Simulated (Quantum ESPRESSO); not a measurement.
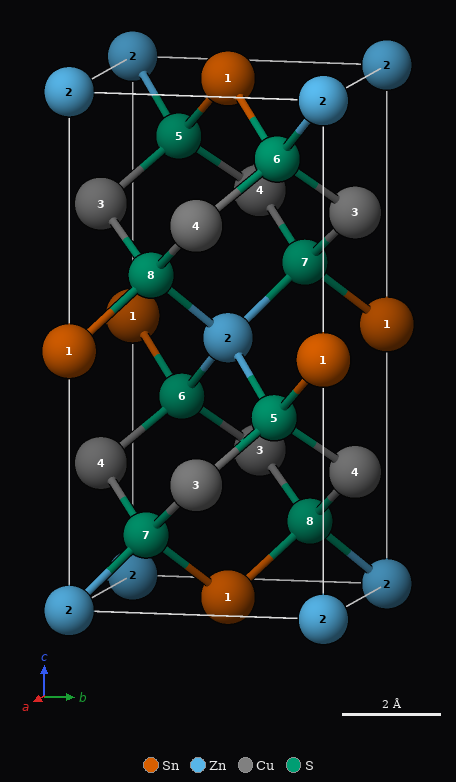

Figure 1. The input geometry (ball-and-stick view of the cell 2 times as large as that of the calculation, set on its symmetry axes, seen slightly off an axis; atoms are numbered from 1 in the order of the input). Near neighbours in the crystal (not all of them lie inside the picture): Sn has 4 S at 2.44 Å; Zn has 4 S at 2.34 Å; Cu has 4 S at 2.29 Å; S has 2 Cu at 2.29 Å, 1 Sn at 2.44 Å and 1 Zn at 2.34 Å.

Electronic-structure run of ZnCu$_{2}$SnS$_{4}$ (part 1 of 3)

ZnCu$_{2}$SnS$_{4}$ (I-42m, 8 atoms in the cell), computed with Kohn-Sham DFT of a periodic cell, LDA, GBRV 1.5 LDA, no spin polarisation (Quantum ESPRESSO 7.5).

The structure derives from a Materials Project entry.

Input file:
```
&CONTROL
  calculation = 'scf'
  prefix = 'pwscf'
  outdir = './tmp'
  pseudo_dir = './pseudo'
  tprnfor = .true.
  tstress = .true.
  disk_io = 'low'
/
&SYSTEM
  ibrav = 0
  celldm(1) = 8
  nat = 8
  ntyp = 4
  ecutwfc = 68
  ecutrho = 544
  nbnd = 62
  occupations = 'smearing'
  smearing = 'fd'
  degauss = 0.00367493
/
&ELECTRONS
  conv_thr = 1.6d-09
  electron_maxstep = 120
  mixing_beta = 0.5
/
ATOMIC_SPECIES
Sn   118.7100 sn_lda_v1.4.uspp.F.UPF
Zn    65.3800 zn_lda_v1.uspp.F.UPF
Cu    63.5460 cu_lda_v1.2.uspp.F.UPF
S     32.0600 s_lda_v1.4.uspp.F.UPF
CELL_PARAMETERS alat
 -0.6374262450275   0.6374262450275   1.2745230540996
  0.6374262450275  -0.6374262450275   1.2745230540996
  0.6374262450275   0.6374262450275  -1.2745230540996
ATOMIC_POSITIONS crystal
Sn     0.5000000000    0.5000000000    0.0000000000
Zn     0.0000000000    0.0000000000    0.0000000000
Cu     0.7500000000    0.2500000000    0.5000000000
Cu     0.2500000000    0.7500000000    0.5000000000
S      0.1087770700    0.1087770700    0.4840744100
S      0.6247026600    0.6247026600    0.5159255900
S      0.3752973400    0.8912229300    0.0000000000
S      0.8912229300    0.3752973400    0.0000000000
K_POINTS automatic
7 7 7 0 0 0
```

File bands.in:
```
&CONTROL
  calculation = 'bands'
  prefix = 'pwscf'
  outdir = './tmp'
  pseudo_dir = './pseudo'
  disk_io = 'low'
  verbosity = 'high'
/
&SYSTEM
  ibrav = 0
  celldm(1) = 8
  nat = 8
  ntyp = 4
  ecutwfc = 68
  ecutrho = 544
  nbnd = 62
  occupations = 'smearing'
  smearing = 'fd'
  degauss = 0.00367493
/
&ELECTRONS
  conv_thr = 1d-08
  electron_maxstep = 120
  mixing_beta = 0.5
  diago_full_acc = .true.
  startingwfc = 'random'
/
ATOMIC_SPECIES
Sn   118.7100 sn_lda_v1.4.uspp.F.UPF
Zn    65.3800 zn_lda_v1.uspp.F.UPF
Cu    63.5460 cu_lda_v1.2.uspp.F.UPF
S     32.0600 s_lda_v1.4.uspp.F.UPF
CELL_PARAMETERS alat
 -0.6374262450275   0.6374262450275   1.2745230540996
  0.6374262450275  -0.6374262450275   1.2745230540996
  0.6374262450275   0.6374262450275  -1.2745230540996
ATOMIC_POSITIONS crystal
Sn     0.5000000000    0.5000000000    0.0000000000
Zn     0.0000000000    0.0000000000    0.0000000000
Cu     0.7500000000    0.2500000000    0.5000000000
Cu     0.2500000000    0.7500000000    0.5000000000
S      0.1087770700    0.1087770700    0.4840744100
S      0.6247026600    0.6247026600    0.5159255900
S      0.3752973400    0.8912229300    0.0000000000
S      0.8912229300    0.3752973400    0.0000000000
K_POINTS crystal
60
 0.0000000000  0.0000000000  0.0000000000 1
 0.0000000000  0.0000000000  0.0625000000 1
 0.0000000000  0.0000000000  0.1250000000 1
 0.0000000000  0.0000000000  0.1875000000 1
 0.0000000000  0.0000000000  0.2500000000 1
 0.0000000000  0.0000000000  0.3125000000 1
 0.0000000000  0.0000000000  0.3750000000 1
 0.0000000000  0.0000000000  0.4375000000 1
 0.0000000000  0.0000000000  0.5000000000 1
-0.1250646278  0.1250646278  0.5000000000 1
-0.1719315493  0.1719315493  0.4531330785 1
-0.2187984709  0.2187984709  0.4062661570 1
-0.2656653924  0.2656653924  0.3593992354 1
-0.3125323139  0.3125323139  0.3125323139 1
-0.2734657747  0.2734657747  0.2734657747 1
-0.2343992354  0.2343992354  0.2343992354 1
-0.1953326962  0.1953326962  0.1953326962 1
-0.1562661570  0.1562661570  0.1562661570 1
-0.1171996177  0.1171996177  0.1171996177 1
-0.0781330785  0.0781330785  0.0781330785 1
-0.0390665392  0.0390665392  0.0390665392 1
 0.0000000000  0.0000000000  0.0000000000 1
 0.0833333333  0.0833333333 -0.0833333333 1
 0.1666666667  0.1666666667 -0.1666666667 1
 0.2500000000  0.2500000000 -0.2500000000 1
 0.3333333333  0.3333333333 -0.3333333333 1
 0.4166666667  0.4166666667 -0.4166666667 1
 0.5000000000  0.5000000000 -0.5000000000 1
 0.4625064628  0.5374935372 -0.4625064628 1
 0.4250129256  0.5749870744 -0.4250129256 1
 0.3875193883  0.6124806117 -0.3875193883 1
 0.3500258511  0.6499741489 -0.3500258511 1
 0.3125323139  0.6874676861 -0.3125323139 1
 0.2083548759  0.6249784574 -0.2083548759 1
 0.1041774380  0.5624892287 -0.1041774380 1
 0.0000000000  0.5000000000  0.0000000000 1
 0.0357142857  0.4642857143  0.0357142857 1
 0.0714285714  0.4285714286  0.0714285714 1
 0.1071428571  0.3928571429  0.1071428571 1
 0.1428571429  0.3571428571  0.1428571429 1
 0.1785714286  0.3214285714  0.1785714286 1
 0.2142857143  0.2857142857  0.2142857143 1
 0.2500000000  0.2500000000  0.2500000000 1
 0.3125000000  0.3125000000  0.1562338430 1
 0.3750000000  0.3750000000  0.0624676861 1
 0.4375000000  0.4375000000 -0.0312984709 1
 0.5000000000  0.5000000000 -0.1250646278 1
 0.5000000000  0.5000000000 -0.1667241136 1
 0.5000000000  0.5000000000 -0.2083835994 1
 0.5000000000  0.5000000000 -0.2500430852 1
 0.5000000000  0.5000000000 -0.2917025710 1
 0.5000000000  0.5000000000 -0.3333620568 1
 0.5000000000  0.5000000000 -0.3750215426 1
 0.5000000000  0.5000000000 -0.4166810284 1
 0.5000000000  0.5000000000 -0.4583405142 1
 0.5000000000  0.5000000000 -0.5000000000 1
 0.0000000000  0.0000000000  0.5000000000 1
 0.0833333333  0.0833333333  0.4166666667 1
 0.1666666667  0.1666666667  0.3333333333 1
 0.2500000000  0.2500000000  0.2500000000 1
```

Run on 2 threads of Intel Xeon (Granite Rapids), 128 GiB of memory available, shared host.

Launch command:
```bash
OMP_NUM_THREADS=1 mpirun -n 2 pw.x -nk 2 -in pw.in > pw.out
OMP_NUM_THREADS=1 mpirun -n 2 pw.x -nk 2 -in bands.in > bands.out
```

Output:
```
This program is part of the open-source Quantum ESPRESSO suite
     for quantum simulation of materials; please cite
         "P. Giannozzi et al., J. Phys.:Condens. Matter 21 395502 (2009);
         "P. Giannozzi et al., J. Phys.:Condens. Matter 29 465901 (2017);
         "P. Giannozzi et al., J. Chem. Phys. 152 154105 (2020);
          URL
     in publications or presentations arising from this work. More details at

     Message from routine setup:
     using ibrav=0 with symmetry is DISCOURAGED, use correct ibrav instead

     K-points division:     npool     =       2
     Subspace diagonalization in iterative solution of the eigenvalue problem:
     a serial algorithm will be used

     G-vector sticks info
     --------------------
     sticks:   dense  smooth     PW     G-vecs:    dense   smooth      PW
     Sum        6371    3181    917               227251    80401   12249

     Using Slab Decomposition

     bravais-lattice index     =            0
     lattice parameter (alat)  =       8.0000  a.u.
     unit-cell volume          =    1060.5656 (a.u.)^3
     number of atoms/cell      =            8
     number of atomic types    =            4
     number of electrons       =        96.00
     number of Kohn-Sham states=           62
     kinetic-energy cutoff     =      68.0000  Ry
     charge density cutoff     =     544.0000  Ry
     scf convergence threshold =      1.6E-09
     mixing beta               =       0.5000
     number of iterations used =            8  plain     mixing
     Exchange-correlation=  SLA  PZ   NOGX NOGC
                           (   1   1   0   0   0   0   0)

     celldm(1)=   8.000000  celldm(2)=   0.000000  celldm(3)=   0.000000
     celldm(4)=   0.000000  celldm(5)=   0.000000  celldm(6)=   0.000000

     crystal axes: (cart. coord. in units of alat)
               a(1) = (  -0.637426   0.637426   1.274523 )
               a(2) = (   0.637426  -0.637426   1.274523 )
               a(3) = (   0.637426   0.637426  -1.274523 )

     reciprocal axes: (cart. coord. in units 2 pi/alat)
               b(1) = (  0.000000  0.784404  0.392304 )
               b(2) = (  0.784404  0.000000  0.392304 )
               b(3) = (  0.784404  0.784404  0.000000 )

     PseudoPot. # 1 for Sn read from file:
     sn_lda_v1.4.uspp.F.UPF
     Pseudo is Ultrasoft + core correction, Zval = 14.0
     Generated by new atomic code, or converted to UPF format
     Using radial grid of  891 points,  6 beta functions with:
                l(1) =   0
                l(2) =   0
                l(3) =   1
                l(4) =   1
                l(5) =   2
                l(6) =   2
     Q(r) pseudized with  8 coefficients,  rinner =    1.350   1.350   1.350
                                                       1.350   1.350

     PseudoPot. # 2 for Zn read from file:
     zn_lda_v1.uspp.F.UPF
     Pseudo is Ultrasoft, Zval = 20.0
     Generated by new atomic code, or converted to UPF format
     Using radial grid of  943 points,  6 beta functions with:
                l(1) =   0
                l(2) =   0
                l(3) =   1
                l(4) =   1
                l(5) =   2
                l(6) =   2
     Q(r) pseudized with  8 coefficients,  rinner =    1.100   1.100   1.100
                                                       1.100   1.100

     PseudoPot. # 3 for Cu read from file:
     cu_lda_v1.2.uspp.F.UPF
     Pseudo is Ultrasoft + core correction, Zval = 19.0
     Generated by new atomic code, or converted to UPF format
     Using radial grid of  867 points,  6 beta functions with:
                l(1) =   0
                l(2) =   0
                l(3) =   1
                l(4) =   1
                l(5) =   2
                l(6) =   2
     Q(r) pseudized with  8 coefficients,  rinner =    1.150   1.150   1.150
                                                       1.150   1.150

     PseudoPot. # 4 for S  read from file:
     s_lda_v1.4.uspp.F.UPF
     Pseudo is Ultrasoft + core correction, Zval =  6.0
     Generated by new atomic code, or converted to UPF format
     Using radial grid of  907 points,  6 beta functions with:
                l(1) =   0
                l(2) =   0
                l(3) =   1
                l(4) =   1
                l(5) =   2
                l(6) =   2
     Q(r) pseudized with  8 coefficients,  rinner =    1.300   1.300   1.300
                                                       1.300   1.300

     atomic species   valence    mass     pseudopotential
     Sn               14.00   118.71000     Sn( 1.00)
     Zn               20.00    65.38000     Zn( 1.00)
     Cu               19.00    63.54600     Cu( 1.00)
     S                 6.00    32.06000     S ( 1.00)

      8 Sym. Ops. (no inversion) found

   Cartesian axes

     site n.     atom                  positions (alat units)
         1        Sn     tau(   1) = (   0.0000000   0.0000000   1.2745231  )
         2        Zn     tau(   2) = (   0.0000000   0.0000000   0.0000000  )
         3        Cu     tau(   3) = (   0.0000000   0.6374262   0.6372615  )
         4        Cu     tau(   4) = (   0.6374262   0.0000000   0.6372615  )
         5        S      tau(   5) = (   0.3085617   0.3085617  -0.3396862  )
         6        S      tau(   6) = (   0.3288645   0.3288645   0.9348368  )
         7        S      tau(   7) = (   0.3288645  -0.3288645   1.6142093  )
         8        S      tau(   8) = (  -0.3288645   0.3288645   1.6142093  )

     number of k points=    40  Fermi-Dirac smearing, width (Ry)=  0.0037
                       cart. coord. in units 2pi/alat
        k(    1) = (   0.0000000   0.0000000   0.0000000), wk =   0.0058309
        k(    2) = (   0.1120578   0.1120578   0.0000000), wk =   0.0233236
        k(    3) = (   0.2241156   0.2241156   0.0000000), wk =   0.0233236
        k(    4) = (   0.3361733   0.3361733   0.0000000), wk =   0.0233236
        k(    5) = (   0.1120578   0.0000000   0.0560434), wk =   0.0466472
        k(    6) = (   0.2241156   0.1120578   0.0560434), wk =   0.0932945
        k(    7) = (   0.3361733   0.2241156   0.0560434), wk =   0.0932945
        k(    8) = (   0.4482311   0.3361733   0.0560434), wk =   0.0466472
        k(    9) = (   0.2241156   0.0000000   0.1120867), wk =   0.0466472
        k(   10) = (   0.3361733   0.1120578   0.1120867), wk =   0.0932945
        k(   11) = (   0.4482311   0.2241156   0.1120867), wk =   0.0932945
        k(   12) = (   0.1120578  -0.1120578   0.1120867), wk =   0.0466472
        k(   13) = (   0.3361733   0.0000000   0.1681301), wk =   0.0466472
        k(   14) = (   0.4482311   0.1120578   0.1681301), wk =   0.0932945
        k(   15) = (   0.5602889   0.2241156   0.1681301), wk =   0.0466472
        k(   16) = (   0.1120578  -0.2241156   0.1681301), wk =   0.0932945
        k(   17) = (   0.2241156   0.2241156   0.1120867), wk =   0.0466472
        k(   18) = (   0.3361733   0.3361733   0.1120867), wk =   0.0466472
        k(   19) = (  -0.0000000  -0.0000000   0.1120867), wk =   0.0116618
        k(   20) = (   0.3361733   0.2241156   0.1681301), wk =   0.0932945
        k(   21) = (   0.4482311   0.3361733   0.1681301), wk =   0.0466472
        k(   22) = (   0.0000000  -0.1120578   0.1681301), wk =   0.0466472
        k(   23) = (  -0.0000000  -0.2241156   0.2241735), wk =   0.0466472
        k(   24) = (   0.1120578  -0.1120578   0.2241735), wk =   0.0466472
        k(   25) = (  -0.0000000   0.4482311  -0.1120867), wk =   0.0466472
        k(   26) = (  -0.6723467  -0.2241156  -0.1120867), wk =   0.0932945
        k(   27) = (   0.0000000   0.3361733  -0.0560434), wk =   0.0466472
        k(   28) = (   0.1120578   0.4482311  -0.0560434), wk =   0.0932945
        k(   29) = (  -0.5602889  -0.2241156  -0.0560434), wk =   0.0466472
        k(   30) = (  -0.0000000   0.2241156  -0.0000000), wk =   0.0233236
        k(   31) = (   0.1120578   0.3361733  -0.0000000), wk =   0.0466472
        k(   32) = (   0.2241156   0.4482311  -0.0000000), wk =   0.0466472
        k(   33) = (   0.0000000   0.0000000   0.2241735), wk =   0.0116618
        k(   34) = (  -0.0000000  -0.1120578   0.2802169), wk =   0.0466472
        k(   35) = (  -0.0000000   0.5602889  -0.0560434), wk =   0.0466472
        k(   36) = (  -0.6723467  -0.1120578  -0.0560434), wk =   0.0466472
        k(   37) = (   0.0000000   0.4482311  -0.0000000), wk =   0.0233236
        k(   38) = (   0.1120578   0.5602889  -0.0000000), wk =   0.0466472
        k(   39) = (  -0.0000000  -0.0000000   0.3362602), wk =   0.0116618
        k(   40) = (  -0.0000000   0.6723467  -0.0000000), wk =   0.0233236

     Dense  grid:   227251 G-vectors     FFT dimensions: (  96,  96,  96)

     Smooth grid:    80401 G-vectors     FFT dimensions: (  72,  72,  72)

     Initial potential from superposition of free atoms

     starting charge      92.9997, renormalised to      96.0000
     Starting wfcs are   64 randomized atomic wfcs

     Self-consistent Calculation

     iteration #  1     ecut=    68.00 Ry     beta= 0.50
     Davidson diagonalization with overlap
     ethr =  1.00E-02,  avg # of iterations =  5.4

     total energy              =   -1459.31409925 Ry
     estimated scf accuracy    <      95.82933826 Ry

     iteration #  2     ecut=    68.00 Ry     beta= 0.50
     Davidson diagonalization with overlap
     ethr =  1.00E-02,  avg # of iterations =  5.2

     total energy              =   -1482.39571883 Ry
     estimated scf accuracy    <     364.01024667 Ry

     iteration #  3     ecut=    68.00 Ry     beta= 0.50
     Davidson diagonalization with overlap
     ethr =  1.00E-02,  avg # of iterations =  4.2

     total energy              =   -1526.33041471 Ry
     estimated scf accuracy    <      52.24172342 Ry

     iteration #  4     ecut=    68.00 Ry     beta= 0.50
     Davidson diagonalization with overlap
     ethr =  1.00E-02,  avg # of iterations =  2.0

     total energy              =   -1525.71304918 Ry
     estimated scf accuracy    <      15.20116274 Ry

     iteration #  5     ecut=    68.00 Ry     beta= 0.50
     Davidson diagonalization with overlap
     ethr =  1.00E-02,  avg # of iterations =  1.1

     total energy              =   -1524.91354816 Ry
     estimated scf accuracy    <       6.93346225 Ry

     iteration #  6     ecut=    68.00 Ry     beta= 0.50
     Davidson diagonalization with overlap
     ethr =  7.22E-03,  avg # of iterations =  1.0

     total energy              =   -1523.75353164 Ry
     estimated scf accuracy    <       3.81052954 Ry

     iteration #  7     ecut=    68.00 Ry     beta= 0.50
     Davidson diagonalization with overlap
     ethr =  3.97E-03,  avg # of iterations =  2.0

     total energy              =   -1523.98919709 Ry
     estimated scf accuracy    <       0.86268923 Ry

     iteration #  8     ecut=    68.00 Ry     beta= 0.50
     Davidson diagonalization with overlap
     ethr =  8.99E-04,  avg # of iterations =  3.7

     total energy              =   -1523.91334441 Ry
     estimated scf accuracy    <       0.58577086 Ry

     iteration #  9     ecut=    68.00 Ry     beta= 0.50
     Davidson diagonalization with overlap
     ethr =  6.10E-04,  avg # of iterations =  2.2

     total energy              =   -1523.83997137 Ry
     estimated scf accuracy    <       0.26695405 Ry

     iteration # 10     ecut=    68.00 Ry     beta= 0.50
     Davidson diagonalization with overlap
     ethr =  2.78E-04,  avg # of iterations =  4.8
```

Cost: the LDA band structure behind this (8 atoms in its input) needed 18 min of wall time on 2 MPI ranks of Intel Xeon 6975P-C (Granite Rapids). The machine was shared, so the time is rough.
